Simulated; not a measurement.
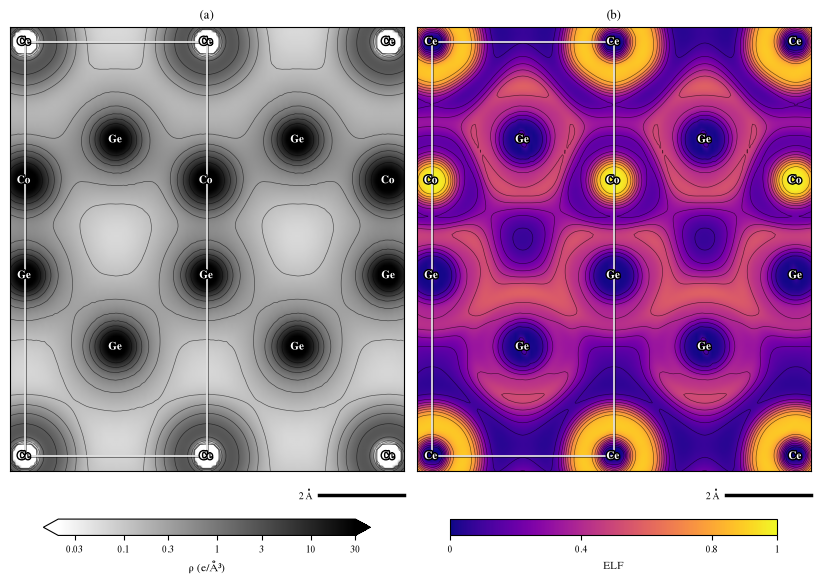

CeCoGe3. (a) valence electron density; (b) ELF on the (100) plane of the conventional cell.

Space group I4mm; computed pressure about −8 GPa in this cell; the SCF solution may not be the lowest one; no Hubbard U on the f states; the program warned that a starting moment wasn't kept.

Theory: Kohn-Sham DFT of a periodic cell, LDA, spin-orbit coupling, built-in PAW.

In a PAW calculation such maps are meaningful between the atoms, not at the nuclei.

> What do the fields say about this system?

- The plane passes through Ce, Ge and Co nuclei.
- Co–Ge (2.25 Å): the density is about 0.55 e/Å³ at the midpoint; the ELF is about 0.35 at the midpoint.
- Ge–Ge (2.74 Å): ρ is about 0.29 e/Å³ halfway; the ELF reaches about 0.55 near the midpoint.
- Ce–Co (3.29 Å): ρ is about 0.17 e/Å³ halfway; the ELF is about 0.25 at the midpoint: no localised pair shows between them.
- Co–Ge (2.37 Å): ρ at the midpoint is about 0.46 e/Å³; the ELF is about 0.40 at the midpoint.
- Ce–Ge (3.17 Å): ρ at the midpoint is about 0.17 e/Å³; the ELF is about 0.15 at the midpoint: no localised pair shows between them.
- Between the atoms the lowest density in this plane is 0.06 e/Å³.
- The features right at Ce and Co lie inside the PAW spheres, where the map follows smoothed inner orbitals and isn't to be read closely.

Run time: the LDA band structure with spin-orbit coupling behind this (5 atoms in its input) took 8.5 min on 2 threads of Intel Xeon Platinum 8488C (Sapphire Rapids), with a peak memory of 2 GiB. Launch command: `dft run input.yaml --threads 2 --pin off --max-ram 5632MiB --backend cpu --events-out ev --progress --plain --runs-dir out`. The host was shared, and the program was a development build.
